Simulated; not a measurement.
**Run report: NbP, single-point calculation**

NbP (I4₁md, 8 atoms in the cell), computed with DFT, PBE, plane waves, PAW, no spin polarisation.

The structure derives from a Materials Project entry. Figures and captions count atoms from 1; the log counts them from 0 in places.

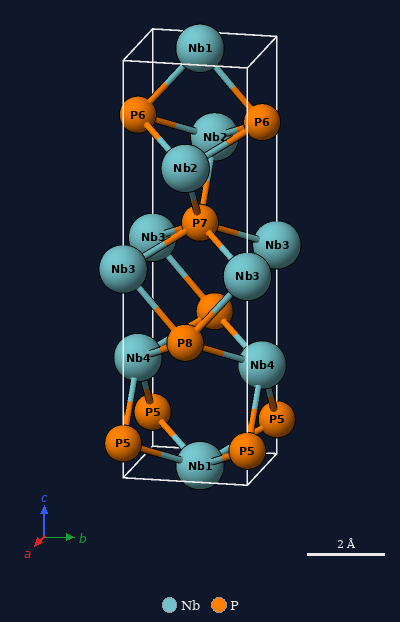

**Figure 1.** The input geometry (ball-and-stick view of the cell of the calculation, seen slightly off an axis; atoms are numbered from 1 in the order of the input). Near neighbours in the crystal (not all of them lie inside the picture): Nb has 6 P at 2.53 to 2.54 Å; P has 6 Nb at 2.53 to 2.54 Å.

Input
```yaml
crystal:
  lattice:
    - [3.3470468453, 0.0, 0.0]
    - [0.0, 3.3470468453, 0.0]
    - [0.0, 0.0, 11.3136848195]
  atoms:
    - { symbol: Nb, position: [0.5, 0.5, 0.0003003701] }
    - { symbol: Nb, position: [0.0, 0.5, 0.7503003701] }
    - { symbol: Nb, position: [0.0, 0.0, 0.5003003701] }
    - { symbol: Nb, position: [0.5, 0.0, 0.2503003701] }
    - { symbol: P, position: [0.0, 0.0, 0.0823282049] }
    - { symbol: P, position: [0.5, 0.0, 0.8323282049] }
    - { symbol: P, position: [0.5, 0.5, 0.5823282049] }
    - { symbol: P, position: [0.0, 0.5, 0.3323282049] }
  symmetry: { detect: false }
basis:
  ecutwfc: 420
  ecutrho_ratio: 4
kpoints:
  mp_grid: { grid: [10, 10, 4] }
hamiltonian:
  xc: pbe
scf:
  occupations: { method: gaussian, width: 0.1 }
output:
  forces: true
  eigenvalues: true
  stress: true
```

Run on 1 thread of AMD EPYC (Zen 3), 128 GiB of memory available, shared host.

Run as:
```bash
dft run input.yaml --threads 1 --pin off --max-ram 2560MiB --backend cpu --events-out ev --progress --plain --runs-dir out
```

The program's output
```
Engine: dft, x86_64-unknown-linux-gnu
Pseudopotentials: kind: paw
Pseudopotential: Nb, paw, valence charge 13, recommended cutoff 420 eV (normal), Nb.paw
Pseudopotential: P, paw, valence charge 5, recommended cutoff 420 eV (normal), P.paw
Functional definition: PBE
  parameter kappa = 0.804
  parameter beta = 0.06672455060314922
  exchange = pbe_x(kappa = kappa, mu = beta*pi^2/3)
  correlation = pbe_c(beta = beta)
Crystal: 8 atoms, lattice volume = 126.744 Å³
Basis set: ecut = 420 eV, 2493 PW (Γ), exchange–correlation on 48×48×160 points (8 copies of the dense FFT grid, shifted against one another)
Bands: 44, of which v1, the nominal top of the filled ones, is band 36 counted from 1 (35 counted from 0)
Symmetry: 1 space group operations
k-points: 204 of 400 (time reversal used)
Non-local potential: Nb, projectors of the file, l = 0: 3, l = 1: 2, l = 2: 2, l = 3: 1
Non-local potential: P, projectors of the file, l = 0: 2, l = 1: 2, l = 2: 2
PAW form: soft (Blöchl's): semilocal exchange-correlation on the pseudo side does not see the compensation charge
PAW one-centre angular grid: Nb, 590 points (default); XC on 64 Gauss nodes
PAW one-centre angular grid: P, 110 points (default); XC on 64 Gauss nodes
Initial density: superposition of atomic densities (neutral atoms: chi_scale 0, normalization atom), corrected by the library's trained network
Initial wavefunctions: pseudopotential atomic-orbital guess
Functional: x = pbe(κ = 0.804, μ = 0.2195149727645171), c = pbe(β = 0.06672455060314922)
SCF iter   1: F=—  HF=-21240.120072 eV  |F-HF|=—  |Δ(HF+E_count)|=         —  Δρ=8.00e-3  dr2=5.47e-2  ethr=1.77e-3  ⟨swp⟩=6.1  Hψ=36984  notcnv=0
preconditioner: auto → Kerker (q_TF=auto, 2.483 Å⁻¹)  [metal: Δε(μ)=0.010 eV  Ē_g=6.587 eV  σ=0.100 eV  W_gap=0.06  n_scr=28 (ndim 8)  ℏωp=20.9 eV  f_vac=0.000  D(μ)=1.90/eV (n_scr^D=4)]
SCF iter   2: F=—  HF=-21240.117915 eV  |F-HF|=—  |Δ(HF+E_count)|=   2.16e-3  Δρ=4.45e-3  dr2=1.55e-2  ethr=7.60e-5  ⟨swp⟩=1.0  Hψ=10614  notcnv=0
SCF iter   3: F=—  HF=-21240.119020 eV  |F-HF|=—  |Δ(HF+E_count)|=   1.11e-3  Δρ=6.73e-4  dr2=4.80e-4  ethr=2.15e-5  ⟨swp⟩=2.0  Hψ=11672  notcnv=0
SCF iter   4: F=—  HF=-21240.119016 eV  |F-HF|=—  |Δ(HF+E_count)|=   4.70e-6  Δρ=1.15e-4  dr2=1.36e-5  ethr=6.67e-7  ⟨swp⟩=2.5  Hψ=14249  notcnv=0
SCF iter   5: F=—  HF=-21240.118996 eV  |F-HF|=—  |Δ(HF+E_count)|=   1.92e-5  Δρ=2.95e-5  dr2=1.37e-6  ethr=1.89e-8  ⟨swp⟩=2.9  Hψ=15631  notcnv=0
SCF iter   6: F=-21240.118996 eV  HF=-21240.118996 eV  |F-HF|=4.13e-9  |Δ(HF+E_count)|=   1.07e-7  Δρ=6.62e-6  dr2=5.38e-8  ethr=1.39e-10  ⟨swp⟩=8.0  Hψ=41101  notcnv=0
SCF 1 converged in 6 iterations: F = -21240.118996 eV  dr2 = 5.38e-8
  greatest PAW one-centre occupation: 0.998 electrons in one spin orbital (limit 2), on the Nb atom at site 1 (counted from 0), in its partial waves of l = 0
```

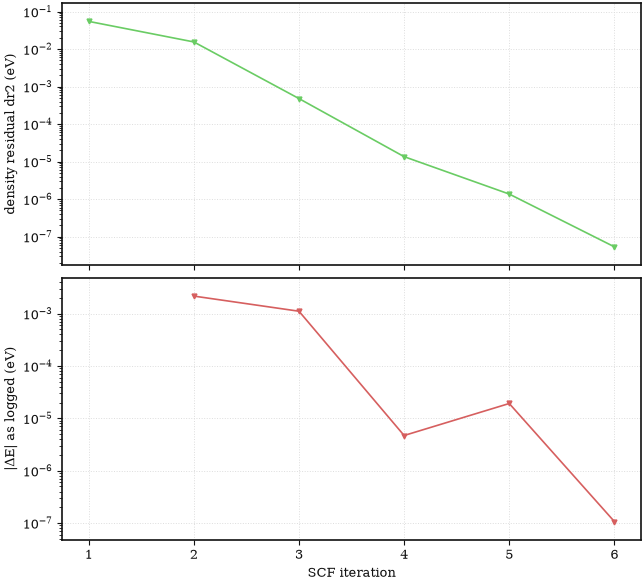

**Figure 2.** Convergence of the self-consistent field: density residual dr2 and size of the energy change against the SCF iteration. The residual falls at every step.

```
SCF converged after 6 iterations
Free energy (F): -21240.118996 eV
Harris-Foulkes:  -21240.118996 eV  (|F-HF|=4.13e-9)
Internal energy: -21240.109215 eV  (E = F + TS)
E sigma→0 (E₀):  -21240.114106 eV
Entropy (-TS):   -0.009782 eV (-1.223 meV/atom)
Fermi energy:    15.145169 eV
--- Per-component energies (eV) ---
  E_band       = -274.068897
  E_kinetic    = 1870.868903
  E_local      = -3413.960909  (includes V_loc(G=0)·N_el)
  E_nonlocal   = 609.814035
  E_hartree    = 1111.575172
  E_xc         = -956.114912
  E_vxc        = -1105.773546  (∫ρ·V_xc dr)
  E_paw        = -14569.887174  (= ΣΔE_a)
  E_vpaw       = -458.161248  (= ΣTr[D̂ρ^β])
  E_aug_tail   = 0.000044  (compensation charges beyond the density's cutoff)
  E_ewald      = -5892.404373
  E_smearing   = -0.009782  (= −TS)
  E_closure    = -0.000000  (closes the sum)
  Σ components = -21240.118996   (vs F -21240.118996, Δ=0.00e0)
--- Forces (eV/Å), atoms counted from 1 ---
  atom   1  Nb     0.00000000    -0.00000007    -0.00710294
  atom   2  Nb     0.00000003    -0.00000003    -0.00710350
  atom   3  Nb    -0.00000001     0.00000005    -0.00710338
  atom   4  Nb     0.00000003    -0.00000000    -0.00710328
  atom   5  P     -0.00000008    -0.00000002     0.00710489
  atom   6  P     -0.00000002     0.00000021     0.00710429
  atom   7  P     -0.00000002     0.00000002     0.00710494
  atom   8  P     -0.00000003    -0.00000006     0.00710406
  max |Σ_I F_I| component: 5.08e-6 eV/Å
--- Stress (GPa, compression-positive) ---
        1.245840      -0.000000      -0.000000
       -0.000000       1.245844       0.000000
       -0.000000       0.000000       2.826042
  P = ⅓ Tr σ = 1.7726 GPa (17.726 kbar)
--- Band table (eV; the first three rows and the last of 204) ---
  k-point 0: bands = ["-39.7332", "-39.7121", "-39.7121", "-39.6908", "-16.0276", "-15.8304", "-15.8304", "-15.8210", "-15.8210", "-15.8206", "-15.8206", "-15.6703", "-15.6703", "-15.6602", "-15.6602", "-15.6068", "2.3422", "3.3586", "3.3586", "4.8468", "8.9340", "11.1506", "11.1506", "12.1043", "12.3837", "12.3837", "12.4299", "12.4299", "12.8548", "12.8548", "12.9981", "13.4775", "13.7621", "13.7621", "14.5753", "14.5753", "15.9160", "16.3004", "16.3004", "16.7423", "17.5259", "17.5259", "17.8958", "18.2842"]
  k-point 1: bands = ["-39.7316", "-39.7202", "-39.7040", "-39.6924", "-16.0121", "-15.9009", "-15.8291", "-15.8291", "-15.8221", "-15.8221", "-15.7399", "-15.6688", "-15.6688", "-15.6616", "-15.6616", "-15.6234", "2.4119", "2.9401", "3.8347", "4.6932", "9.1423", "10.4077", "11.6787", "12.0515", "12.4323", "12.4323", "12.4904", "12.6584", "12.7505", "12.7505", "12.9033", "13.3937", "13.9093", "13.9093", "14.4676", "14.4676", "15.9436", "16.1475", "16.4616", "16.7061", "17.6317", "17.6317", "18.0962", "18.1569"]
  k-point 2: bands = ["-39.7271", "-39.7271", "-39.6971", "-39.6971", "-15.9678", "-15.9678", "-15.8257", "-15.8257", "-15.8257", "-15.8257", "-15.6703", "-15.6703", "-15.6651", "-15.6651", "-15.6651", "-15.6651", "2.6162", "2.6162", "4.3111", "4.3111", "9.6847", "9.6847", "11.9179", "11.9179", "12.5684", "12.5684", "12.5684", "12.5684", "12.6897", "12.6897", "13.0961", "13.0961", "14.2037", "14.2037", "14.2037", "14.2037", "16.0237", "16.0237", "16.6057", "16.6057", "17.8860", "17.8860", "17.8860", "17.8860"]
  k-point 203: bands = ["-39.6777", "-39.6777", "-39.6777", "-39.6777", "-16.0710", "-16.0710", "-16.0710", "-16.0710", "-15.8959", "-15.8959", "-15.8959", "-15.8959", "-15.7170", "-15.7170", "-15.7170", "-15.7170", "4.8515", "4.8515", "4.8515", "4.8515", "10.0196", "10.0196", "10.0196", "10.0196", "10.5712", "10.5712", "10.5712", "10.5712", "12.2834", "12.2834", "12.2834", "12.2834", "14.7089", "14.7089", "14.7089", "14.7089", "18.1304", "18.1304", "18.1304", "18.1304", "18.2459", "18.2459", "18.2459", "18.2459"]
```

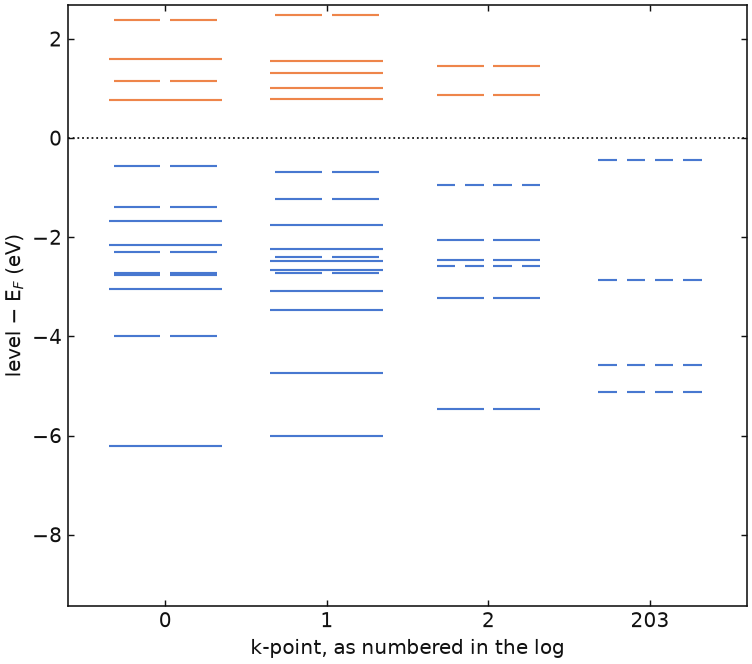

**Figure 3.** Kohn–Sham levels near the Fermi level (dotted) at the few k-points that the log prints; levels within 0.02 eV of each other stand side by side. The system is metallic on the full mesh.

Key numbers

```csv
quantity,value
outcome,converged
space group (tolerance 0.01 Å),I4₁md (109)
electrons treated,72
free energy,−21240.1190 eV
Fermi energy,15.145 eV
gap on the k-point mesh,none (metallic)
pressure,1.77 GPa
largest force (length of the vector),0.007 eV/Å
wall time,1.7 min
peak memory,0.97 GiB
```

Notes

Settings noted for this run: basis.ecutrho_ratio set to 4; crystal.symmetry set to {"detect": false}.
